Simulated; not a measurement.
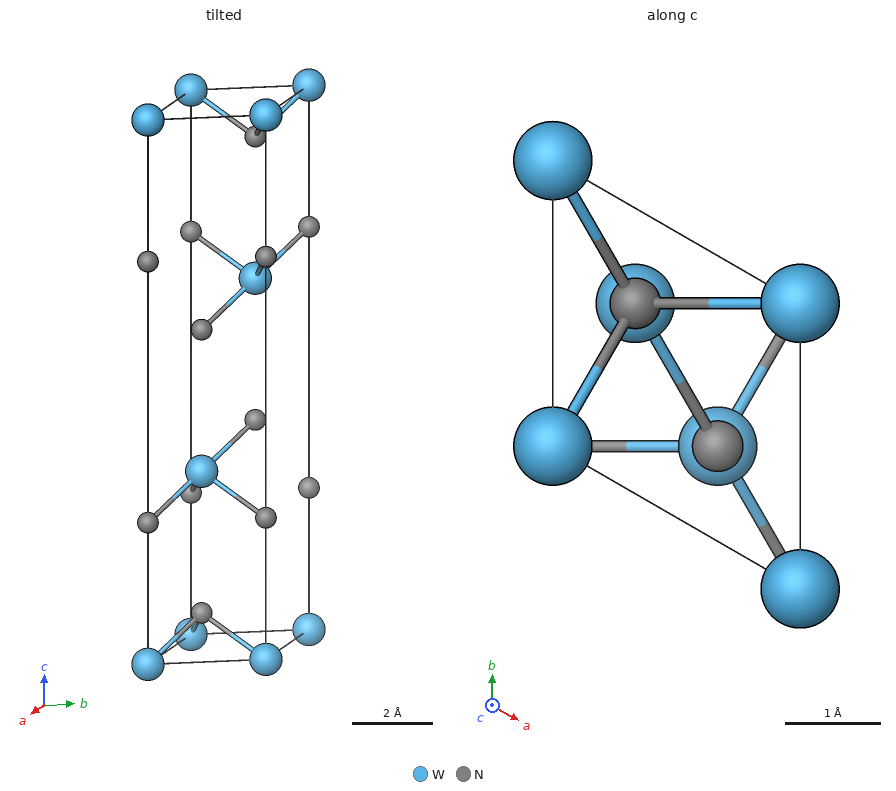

Shown here is a ball-and-stick view of the crystal, taken slightly off an axis and along the c axis. One conventional unit cell is framed, with atoms on its boundary repeated. Cell: a = 3.01 Å, b = 3.01 Å, c = 14.23 Å, α = 90.00°, β = 90.00°, γ = 120.00°.

The structure comes from a structure as deposited in the Crystallography Open Database. Earlier steps of the study may have refined or changed the cell and positions. It was the input of a calculation with the program.

Characterise what is shown.

Answer. Chemical formula WN2. Space group R-3m (No. 166), lattice rhombohedral (trigonal R). The prototype is cadmium chloride (CdCl₂) type. One cell contains 3 W, 6 N, 9 atoms in all. The W atoms are each bonded to six N in a distorted octahedral arrangement at about 2.0 Å. Each N has three W in a trigonal pyramidal arrangement at about 2.0 Å. Not all metal-metal contacts are counted. The bonds build WN2 layers parallel to (001).

The calculation: DFT PBEsol, scalar-relativistic, plane waves, PAW, with plane waves up to 420 eV, k-points about 0.20 Å⁻¹ apart, Gaussian smearing of 0.01 eV, no spin polarisation.

How large a gap does the method give, if there is one?

Answer. A semiconductor at this level, with a gap of 0.03 eV, indirect.

Give the Bader charge of each element.

Answer. W +2.47 e; N -1.23 e.

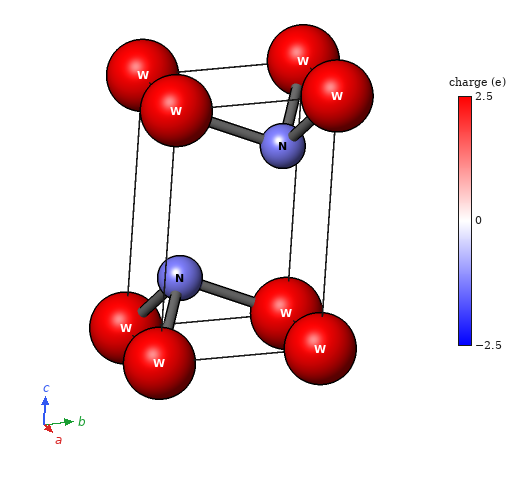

The atoms coloured by those charges. The run's cell of 3 atoms is drawn in a reduced setting, so axes and origin can differ from the first picture.

Does the calculation find this structure at rest?

Answer. No. The largest force is 0.30 eV/Å, on N. The pressure is -2.9 GPa, so the cell would contract.

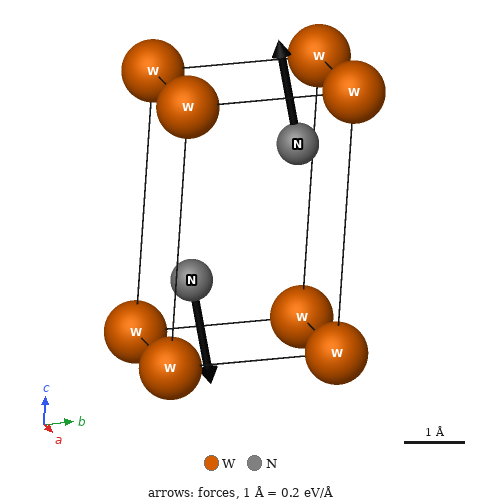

The forces as arrows. The run's cell of 3 atoms is drawn in a reduced setting, so axes and origin can differ from the first picture.

Cost: the PBEsol single point behind this (3 atoms in its input) took 2 min (wall time) on one thread of Intel Xeon at 2.5 GHz (Skylake/Cascade Lake), with a peak memory of 0.51 GiB. The command was `dft run input.yaml --threads 1 --pin off --max-ram 2560MiB --backend cpu --events-out ev --progress --plain --runs-dir out`. The host was shared, and the program was a development build.
